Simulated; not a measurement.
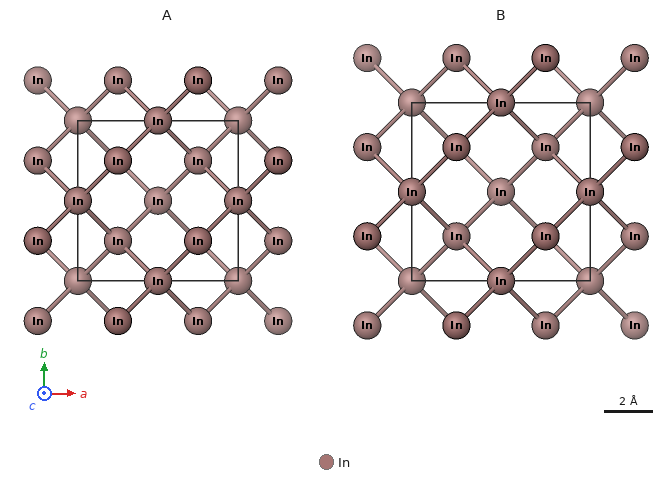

Two geometries of solid In (set up in Fd-3m) (coarse preliminary run), drawn at one scale. One is the start of a relaxation, the other its converged end. The picture is a ball-and-stick view of the conventional cell (4 times the calculation's cell), seen along the c axis. Lengths and directions refer to the drawn axes.

These are results of an electronic-structure code, DFT PBE, scalar-relativistic, plane waves, PAW, not measurements. Settings: plane-wave cutoff 420 eV; k-point mesh 4 × 4 × 4; occupations gaussian; smearing width 0.1 eV; no spin polarisation; cell and atoms relaxed; force threshold 0.0325 eV/Å; at most 70 steps.

**Which geometry has the lower energy?**

Structure A is the relaxed one. Case: 2 of 2 Na taken out, relaxed. The energy falls by 201 meV per atom in 4 accepted moves (5 points after the start). All forces vanish by symmetry, so only the cell relaxes. The pressure goes from −3.03 to −0.03 GPa. At 1 point the geometry stayed and the basis and grid were re-selected for the new cell (energy shift of 1.1 meV per atom at most each time). No atom moves by more than 0.005 Å relative to the cell. The volume changes by −27.3 %, with a = b = c 7.462 → 6.711 Å (−10.1 %). Among the contacts that change: In–In 3.231 → 2.906 Å. The space group stays Fd-3m (No. 227).

The PBE cell relaxation behind this (2 atoms in its input) took 5.7 s on 2 threads of Intel Xeon Platinum 8375C (Ice Lake), with a peak memory of 0.38 GiB. Command: `dft run input.yaml --threads 2 --pin off --max-ram 5120MiB --backend cpu --events-out ev --progress --plain --runs-dir out`. The host was shared, and the program was a development build.
